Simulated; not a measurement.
## Run report: YScO3, band-structure calculation (part 2 of 2)

The same run, continued: YScO3 (10 atoms in the cell); DFT, HSE06, plane waves, PAW, no spin polarisation; cutoff 420 eV, 6×6×2 k-mesh, fixed occupations. The structure derives from a Materials Project entry. The geometry comes from this level: r2SCAN.

Geometry of the input (Å; fractional positions):
```
3.5653  0.0000  0.0000
-1.7826  3.0876  0.0000
0.0000  0.0000  12.2703
Y  0.0000  0.0000  0.5000
Y  0.0000  0.0000  0.0000
Sc 0.6667  0.3333  0.7500
Sc 0.3333  0.6667  0.2500
O  0.6667  0.3333  0.5825
O  0.6667  0.3333  0.9175
O  0.0000  0.0000  0.7500
O  0.0000  0.0000  0.2500
O  0.3333  0.6667  0.4175
O  0.3333  0.6667  0.0825
```

## File bands.tsv, continued
```
1.017475	-50.658473	-50.658471	-41.940536	-41.940525	-28.113932	-28.113116	-27.805846	-27.805768	-27.800600	-27.795175	-21.902626	-21.839875	-20.780739	-20.771254	-20.619300	-20.618724	-17.614065	-17.445701	-17.415771	-17.200140	-16.081957	-15.753034	-3.810460	-3.790812	-3.194635	-2.956874	-2.766367	-2.380270	-2.311157	-2.215431	-2.110729	-2.103710	-1.840866	-1.440645	-1.227225	-1.010341	-0.997486	-0.802484	-0.419521	-0.373777	5.874777	5.921794	6.924494	7.115698	7.192712	7.196323
1.604915	-50.655789	-50.655789	-41.931397	-41.931387	-28.093837	-28.092979	-27.881805	-27.881805	-27.794250	-27.794250	-21.434980	-21.434980	-21.391549	-21.391549	-20.751802	-20.744344	-17.392731	-17.365521	-16.694918	-16.694918	-16.362284	-16.362284	-3.457489	-2.905449	-2.905449	-2.738037	-2.697509	-2.697509	-2.388128	-2.388128	-2.290040	-2.290040	-2.144634	-1.230316	-1.230316	-1.204133	-1.204133	-0.844764	-0.705615	0.000000	4.912057	4.912057	6.488697	6.488697	7.573731	8.001486
2.807368	-50.679862	-50.679862	-42.013225	-42.013225	-27.826299	-27.826299	-27.743823	-27.743823	-27.743823	-27.743823	-21.311289	-21.311289	-20.448791	-20.448791	-20.448791	-20.448791	-18.142274	-18.142274	-17.566852	-17.566852	-16.262544	-16.262544	-3.391187	-3.391187	-3.104484	-3.104484	-3.104484	-3.104484	-2.682101	-2.682101	-2.682101	-2.682101	-2.256194	-2.256194	-0.607918	-0.607918	-0.607918	-0.607918	-0.494627	-0.494627	5.789983	5.789983	7.235849	7.235849	7.235849	7.235849
3.824843	-50.658461	-50.658461	-41.940530	-41.940530	-28.113524	-28.113524	-27.805803	-27.805803	-27.797885	-27.797885	-21.871624	-21.871624	-20.776074	-20.776074	-20.619010	-20.619010	-17.500435	-17.500435	-17.355491	-17.355491	-15.899021	-15.899021	-3.783060	-3.783060	-3.140977	-3.140977	-2.524683	-2.524683	-2.312983	-2.312983	-2.046415	-2.046415	-1.770421	-1.770421	-0.949039	-0.949039	-0.846648	-0.846648	-0.504902	-0.504902	5.898328	5.898328	7.153437	7.153437	7.183262	7.183262
4.412283	-50.655797	-50.655797	-41.931392	-41.931392	-28.093408	-28.093408	-27.881809	-27.881809	-27.794255	-27.794255	-21.435355	-21.435355	-21.391170	-21.391170	-20.748084	-20.748084	-17.379134	-17.379134	-16.695059	-16.695059	-16.362150	-16.362150	-3.199378	-3.199378	-2.844613	-2.844613	-2.777044	-2.777044	-2.502661	-2.502661	-2.062811	-2.062811	-1.530096	-1.530096	-1.510758	-1.510758	-1.016932	-1.016932	-0.217894	-0.217894	4.914364	4.914364	6.489027	6.489027	7.900427	7.900427
4.668535	-50.655794	-50.655788	-41.931407	-41.931396	-28.093837	-28.092978	-27.881746	-27.881745	-27.794313	-27.794196	-21.449133	-21.420582	-21.405161	-21.377701	-20.751833	-20.744372	-17.392824	-17.365604	-16.710268	-16.679704	-16.377458	-16.347254	-3.457742	-2.917607	-2.893957	-2.738470	-2.710997	-2.684180	-2.389399	-2.385999	-2.293536	-2.287303	-2.143397	-1.235350	-1.225203	-1.205902	-1.203528	-0.843421	-0.705739	-0.000256	4.911654	4.913935	6.485406	6.492464	7.573460	8.001274
```

## File rho_z.tsv
```
# z_ang	rho[e/angstrom^3]
# format = dft-planar-average/11
# lattice	3.565294753	0.000000000	0.000000000
# lattice	-1.782647377	3.087635828	0.000000000
# lattice	0.000000000	0.000000000	12.270257579
# sites	10
# site	39	0.000000000	0.000000000	6.135128789
# site	39	0.000000000	0.000000000	0.000000000
# site	21	1.782647377	1.029211943	9.202693184
# site	21	0.000000000	2.058423885	3.067564395
# site	8	1.782647377	1.029211943	7.147241943
# site	8	1.782647377	1.029211943	11.258144425
# site	8	0.000000000	0.000000000	9.202693184
# site	8	0.000000000	0.000000000	3.067564395
# site	8	0.000000000	2.058423885	5.123015636
# site	8	0.000000000	2.058423885	1.012113153
0.000000	7.457380e-1
0.136336	7.410189e-1
0.272672	7.232853e-1
0.409009	6.947460e-1
0.545345	6.780504e-1
0.681681	6.916938e-1
0.818017	7.191066e-1
0.954353	7.246478e-1
1.090690	6.821875e-1
1.227026	5.851050e-1
1.363362	4.509602e-1
1.499698	3.185433e-1
1.636034	2.207865e-1
1.772371	1.617875e-1
1.908707	1.330738e-1
2.045043	1.319375e-1
2.181379	1.655527e-1
2.317715	2.550454e-1
2.454052	4.279241e-1
2.590388	6.947084e-1
2.726724	1.013492e0
2.863060	1.291748e0
2.999396	1.447654e0
3.135732	1.447654e0
3.272069	1.291748e0
3.408405	1.013492e0
3.544741	6.947084e-1
3.681077	4.279241e-1
3.817413	2.550454e-1
3.953750	1.655527e-1
4.090086	1.319375e-1
4.226422	1.330738e-1
4.362758	1.617875e-1
4.499094	2.207865e-1
4.635431	3.185433e-1
4.771767	4.509602e-1
4.908103	5.851050e-1
5.044439	6.821875e-1
5.180775	7.246478e-1
5.317112	7.191066e-1
5.453448	6.916938e-1
5.589784	6.780504e-1
5.726120	6.947460e-1
5.862456	7.232853e-1
5.998793	7.410189e-1
6.135129	7.457380e-1
6.271465	7.410189e-1
6.407801	7.232853e-1
6.544137	6.947460e-1
6.680474	6.780504e-1
6.816810	6.916938e-1
6.953146	7.191066e-1
7.089482	7.246478e-1
7.225818	6.821875e-1
7.362155	5.851050e-1
7.498491	4.509602e-1
7.634827	3.185433e-1
7.771163	2.207865e-1
7.907499	1.617875e-1
8.043836	1.330738e-1
8.180172	1.319375e-1
8.316508	1.655527e-1
8.452844	2.550454e-1
8.589180	4.279241e-1
8.725517	6.947084e-1
8.861853	1.013492e0
8.998189	1.291748e0
9.134525	1.447654e0
9.270861	1.447654e0
9.407197	1.291748e0
9.543534	1.013492e0
9.679870	6.947084e-1
9.816206	4.279241e-1
9.952542	2.550454e-1
10.088878	1.655527e-1
10.225215	1.319375e-1
10.361551	1.330738e-1
10.497887	1.617875e-1
10.634223	2.207865e-1
10.770559	3.185433e-1
10.906896	4.509602e-1
11.043232	5.851050e-1
11.179568	6.821875e-1
11.315904	7.246478e-1
11.452240	7.191066e-1
11.588577	6.916938e-1
11.724913	6.780504e-1
11.861249	6.947460e-1
11.997585	7.232853e-1
12.133921	7.410189e-1
```

## File v_z.tsv
```
# z_ang	v_es[eV]	v_tot[eV]
# format = dft-planar-average/11
# xc	hse06
# density_cutoff_ev	1680
# datasets	Y=:simpson_from_first_knot:soft:fock:shift=0	Sc=:simpson_from_first_knot:soft:fock:shift=0	O=:simpson_from_first_knot:soft:fock:shift=0
# lattice	3.565294753	0.000000000	0.000000000
# lattice	-1.782647377	3.087635828	0.000000000
# lattice	0.000000000	0.000000000	12.270257579
# sites	10
# site	39	0.000000000	0.000000000	6.135128789
# site	39	0.000000000	0.000000000	0.000000000
# site	21	1.782647377	1.029211943	9.202693184
# site	21	0.000000000	2.058423885	3.067564395
# site	8	1.782647377	1.029211943	7.147241943
# site	8	1.782647377	1.029211943	11.258144425
# site	8	0.000000000	0.000000000	9.202693184
# site	8	0.000000000	0.000000000	3.067564395
# site	8	0.000000000	2.058423885	5.123015636
# site	8	0.000000000	2.058423885	1.012113153
0.000000	-2.363365e0	-1.254699e1
0.136336	-2.073712e0	-1.223126e1
0.272672	-1.226039e0	-1.131173e1
0.409009	-4.179498e-1	-1.040559e1
0.545345	3.672137e-1	-9.471224e0
0.681681	1.493837e0	-8.106188e0
0.818017	2.778882e0	-6.510109e0
0.954353	4.090577e0	-4.796353e0
1.090690	5.447834e0	-3.054598e0
1.227026	6.994764e0	-1.040922e0
1.363362	8.692174e0	1.087246e0
1.499698	1.033766e1	3.004278e0
1.636034	1.172662e1	4.866795e0
1.772371	1.221588e1	5.805779e0
1.908707	1.182598e1	5.570119e0
2.045043	1.099154e1	4.622626e0
2.181379	9.655722e0	3.101061e0
2.317715	7.909695e0	7.810696e-1
2.454052	5.216122e0	-2.970229e0
2.590388	1.719720e0	-7.448522e0
2.726724	-1.684956e0	-1.172522e1
2.863060	-4.442542e0	-1.505542e1
2.999396	-6.004370e0	-1.692567e1
3.135732	-6.004370e0	-1.692567e1
3.272069	-4.442542e0	-1.505542e1
3.408405	-1.684956e0	-1.172522e1
3.544741	1.719720e0	-7.448522e0
3.681077	5.216122e0	-2.970229e0
3.817413	7.909695e0	7.810696e-1
3.953750	9.655722e0	3.101061e0
4.090086	1.099154e1	4.622626e0
4.226422	1.182598e1	5.570119e0
4.362758	1.221588e1	5.805779e0
4.499094	1.172662e1	4.866795e0
4.635431	1.033766e1	3.004278e0
4.771767	8.692174e0	1.087246e0
4.908103	6.994764e0	-1.040922e0
5.044439	5.447834e0	-3.054598e0
5.180775	4.090577e0	-4.796353e0
5.317112	2.778882e0	-6.510109e0
5.453448	1.493837e0	-8.106188e0
5.589784	3.672137e-1	-9.471224e0
5.726120	-4.179498e-1	-1.040559e1
5.862456	-1.226039e0	-1.131173e1
5.998793	-2.073712e0	-1.223126e1
6.135129	-2.363365e0	-1.254699e1
6.271465	-2.073712e0	-1.223126e1
6.407801	-1.226039e0	-1.131173e1
6.544137	-4.179498e-1	-1.040559e1
6.680474	3.672137e-1	-9.471224e0
6.816810	1.493837e0	-8.106188e0
6.953146	2.778882e0	-6.510109e0
7.089482	4.090577e0	-4.796353e0
7.225818	5.447834e0	-3.054598e0
7.362155	6.994764e0	-1.040922e0
7.498491	8.692174e0	1.087246e0
7.634827	1.033766e1	3.004278e0
7.771163	1.172662e1	4.866795e0
7.907499	1.221588e1	5.805779e0
8.043836	1.182598e1	5.570119e0
8.180172	1.099154e1	4.622626e0
8.316508	9.655722e0	3.101061e0
8.452844	7.909695e0	7.810696e-1
8.589180	5.216122e0	-2.970229e0
8.725517	1.719720e0	-7.448522e0
8.861853	-1.684956e0	-1.172522e1
8.998189	-4.442542e0	-1.505542e1
9.134525	-6.004370e0	-1.692567e1
9.270861	-6.004370e0	-1.692567e1
9.407197	-4.442542e0	-1.505542e1
9.543534	-1.684956e0	-1.172522e1
9.679870	1.719720e0	-7.448522e0
9.816206	5.216122e0	-2.970229e0
9.952542	7.909695e0	7.810696e-1
10.088878	9.655722e0	3.101061e0
10.225215	1.099154e1	4.622626e0
10.361551	1.182598e1	5.570119e0
10.497887	1.221588e1	5.805779e0
10.634223	1.172662e1	4.866795e0
10.770559	1.033766e1	3.004278e0
10.906896	8.692174e0	1.087246e0
11.043232	6.994764e0	-1.040922e0
11.179568	5.447834e0	-3.054598e0
11.315904	4.090577e0	-4.796353e0
11.452240	2.778882e0	-6.510109e0
11.588577	1.493837e0	-8.106188e0
11.724913	3.672137e-1	-9.471224e0
11.861249	-4.179498e-1	-1.040559e1
11.997585	-1.226039e0	-1.131173e1
12.133921	-2.073712e0	-1.223126e1
```

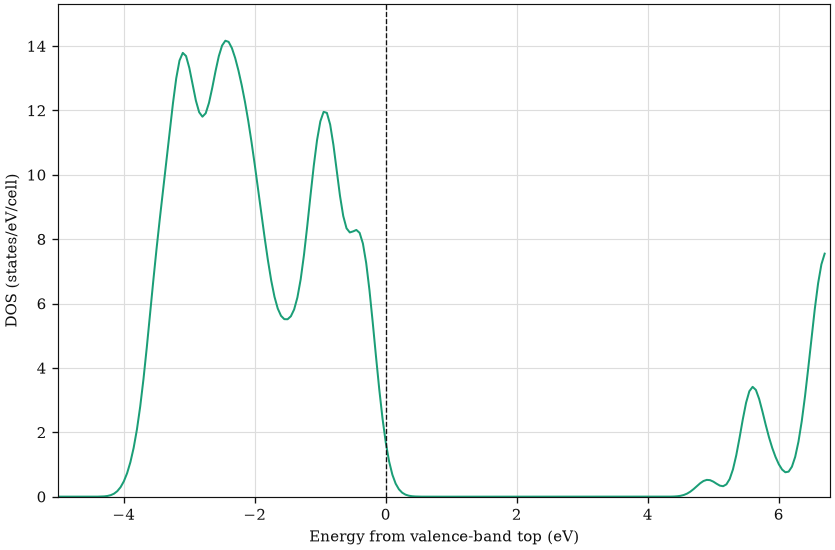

Figure 1. Density of states (the curve is built from the levels of the k mesh with Gaussians 0.4 eV wide, which also blur the band edges), with energies from the valence-band top. There is a gap of 4.91 eV on the k-point mesh. Small ripples come from the finite k-point mesh.

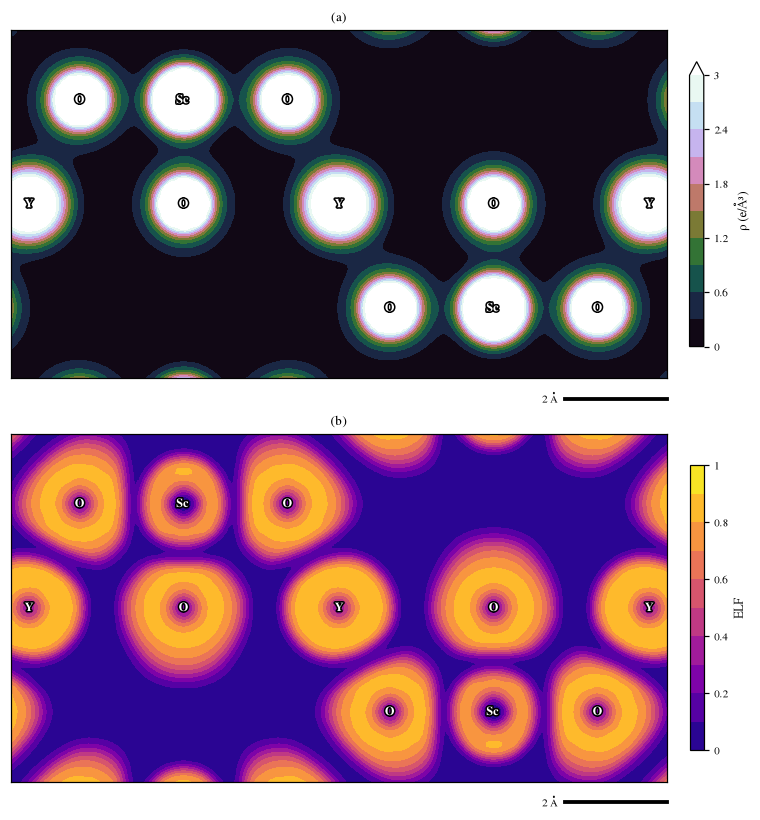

Figure 2. (a) valence electron density; (b) ELF on the (110) plane of the conventional cell. The section cuts through Y, Sc and O sites. Sc–O (2.06 Å): ρ is about 0.57 e/Å³ halfway; the ELF peaks at about 0.85 in the valence shell of O, 0.6 Å from its nucleus, and drops to about 0.15 between the two atoms. Y–O (2.29 Å): ρ at the midpoint is about 0.42 e/Å³; the ELF peaks at about 0.85 in the valence shell of O, 0.6 Å from its nucleus, and drops to about 0.15 between the two atoms. Away from the nuclei the density in this plane falls to 0.02 e/Å³ at its lowest. The strong features right at Y and Sc lie inside the PAW spheres (semicore, d or f shells) and say nothing about bonding. The plotted fields are those of the smooth pseudo-waves, so they aren't physical inside the PAW spheres.

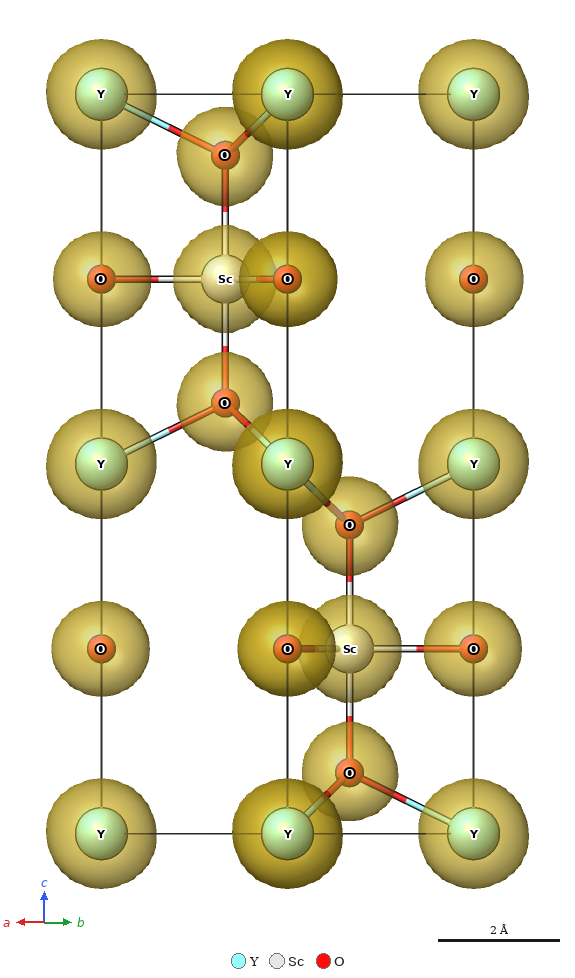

Figure 3. Isosurface of the valence charge density (pseudo) at 0.8 e/Å³ (yellow), seen along [110]. Sticks mark near contacts. The outline is the cell set on symmetry axes. At this value the density breaks into separate islands; it holds about 70 % of the electrons treated as valence (semicore included). It is pinched off along the Sc–O (2.06 Å) and Y–O (2.29 Å) contacts. On the grid the lowest density along these lines, outside the cores, is 0.57 e/Å³ (Sc–O, 2.06 Å) and 0.41 e/Å³ (Y–O, 2.29 Å).

## Summary

```csv
quantity,value
outcome,converged
space group (tolerance 0.01 Å),P6₃/mmc (194)
electrons treated,80
free energy,−15399.1262 eV
Fermi energy,7.314 eV
gap on the k-point mesh,4.91 eV
pressure,−0.82 GPa
largest force (length of the vector),under 0.001 eV/Å
wall time,6.9 min (CPU time 19 min)
peak memory,3 GiB
```

## Notes

Warnings of the run: the exchange loop's threshold is looser than advised for the stress; the SCF threshold is looser than advised for the printed stress.

Hardware: 4 threads of Intel Xeon at 2.5 GHz (Skylake/Cascade Lake). The host was shared with other jobs. The program was a development build.
